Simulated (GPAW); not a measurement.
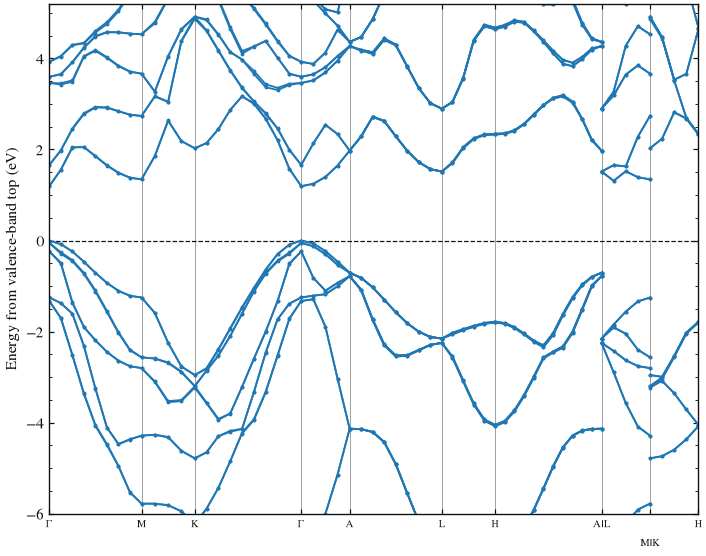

Band structure of wurtzite GaP, space group P6_3mc, 4 atoms in the cell (a = 3.842 Å, c = 6.333 Å (hexagonal axes)). Level of theory: LDA, the program's PAW data sets (release 1.2.1) made for this functional, spin-orbit coupling, no magnetisation, 4×4×2 k mesh, 600 eV cutoff, Fermi-Dirac smearing of 0.05 eV; code GPAW. Energies are counted from the top of the valence band.

The material is gapped. The gap along this path is 1.19 eV and direct: both edges lie at Γ. The top valence band spans 3.0 eV and the lowest conduction band 2.0 eV. The direct gaps are 2.68 eV at A, 4.98 eV at K and 1.19 eV at Γ.

The k mesh is coarse (spacing up to 0.50 Å⁻¹), so the values aren't converged. This program's spin-orbit splittings come out too wide for heavy elements. LDA, GGA and most meta-GGA functionals understate gaps. The usual form of GaP is zincblende. The potentials hold the d shell of Ga in the core, which widens gaps.

The LDA band structure with spin-orbit coupling behind this (4 atoms in its input) took 3.9 min on 4 MPI ranks of Arm Neoverse V1. The host was shared with other jobs.
